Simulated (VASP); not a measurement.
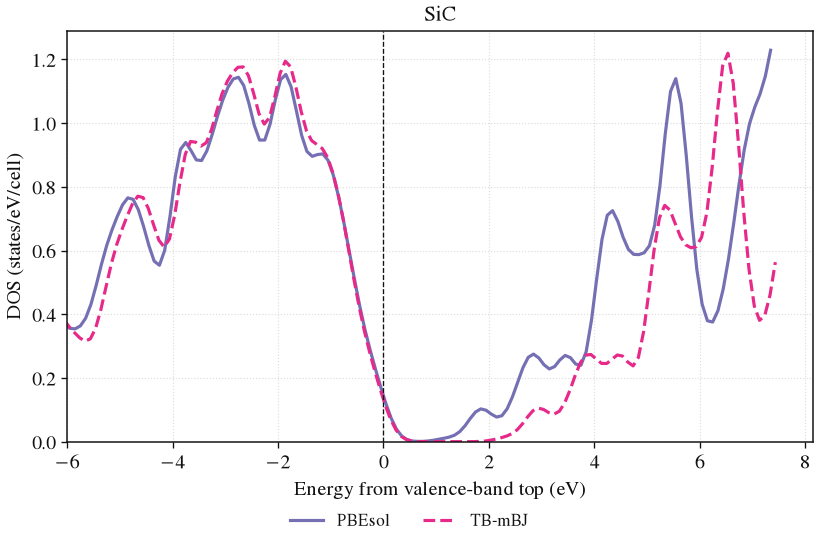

Total densities of states of zincblende SiC, space group F-43m (No. 216), 2 atoms in the primitive cell (cubic a = 4.358 Å), by two methods on the same cell. The DOS curves are built from the levels of the k mesh with Gaussians 0.55 eV wide, which also blur the band edges; ripples of that width can come from the mesh. Each is counted from its own valence-band top.

Q: How do the methods compare?

A: PBEsol gives a gap of 1.23 eV and TB-mBJ gives a gap of 2.34 eV.

Settings. PBEsol: VASP PAW PBE potentials, release 64 (Si, C), no spin polarisation, no spin-orbit coupling, 10×10×10 k mesh, 520 eV cutoff, Gaussian smearing of 0.03 eV (VASP). TB-mBJ: VASP PAW PBE potentials, release 64 (Si, C), no spin polarisation, no spin-orbit coupling, 10×10×10 k mesh, 520 eV cutoff, Gaussian smearing of 0.03 eV (VASP 6.6.1).

Gaps are the smallest over all k points computed. The PAW data sets were made with another functional. The cell was relaxed beforehand with PBEsol. LDA, GGA and most meta-GGA functionals understate gaps. TB-mBJ: this is a model potential built to give gaps, with no total energy.

Wall-clock times with 2 atoms in the input: PBEsol band structure, 12 s; TB-mBJ band structure, 27 s. They ran on one MPI rank of Intel Xeon 6975P-C (Granite Rapids). Launch command: `mpirun -np 1 vasp_std > vasp.out`. Each time covers all that its run computed. The hosts were shared, so the times are rough.
